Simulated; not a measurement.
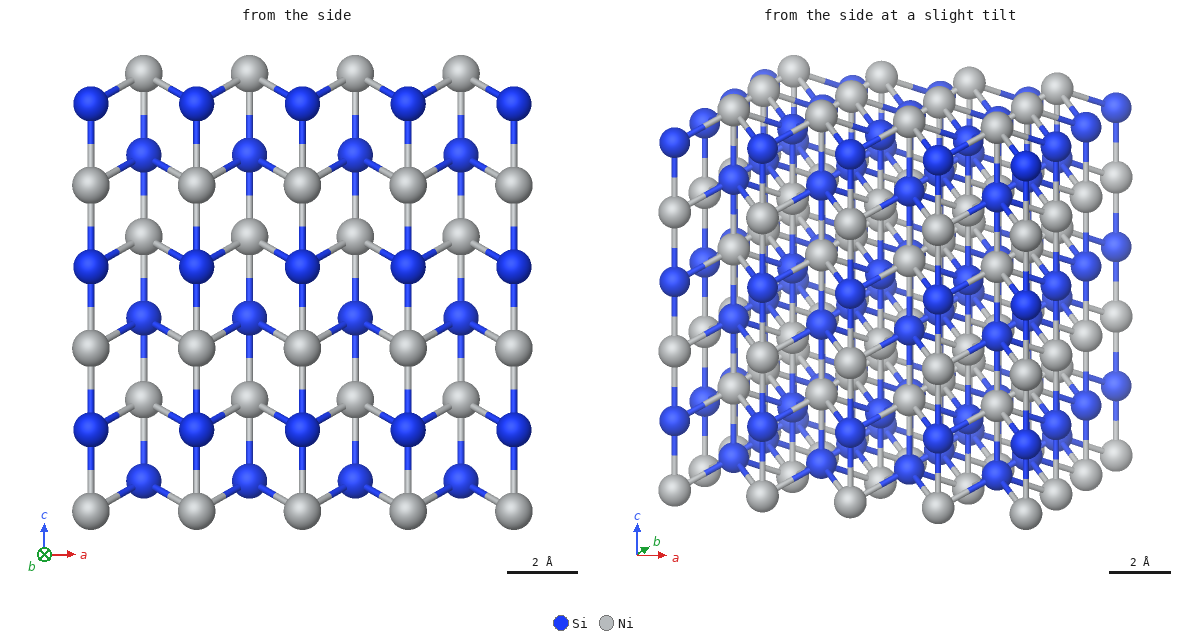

A ball-and-stick picture of a periodic slab, seen from the side and from the side at a slight tilt. The surface normal points up in side views; the vacuum is left out. 4×3 cells are drawn in the plane, with atoms at the edges repeated.

The cell holds 6 Si, 6 Ni.

**Name the terminations.**

The top face ends in Ni, the bottom face in Ni. The two faces are alike.

**What is its extent along the surface normal?**

About 13 Å from the lowest to the highest atom.

**What is the order of the atomic planes, starting from the top?**

Twelve planes: Ni / Si / Si / Ni / Ni / Si / Si / Ni / Ni / Si / Si / Ni.

The structure was taken from a structure as deposited in the Crystallography Open Database. The crystal was then opened or pressed together across a cut. The program was used for an electronic-structure calculation on it.

At this level of theory the run's own cell isn't at rest (forces up to 1.3 eV/Å), so its distances can differ from those at equilibrium, the more so the softer the solid.

Run time: the PBE single point behind this (12 atoms in its input) took 69 s of wall time on 2 threads of Intel Xeon at 2.6 GHz (Ice Lake), with a peak memory of 2 GiB. The host was shared with other jobs. The program was a development build.
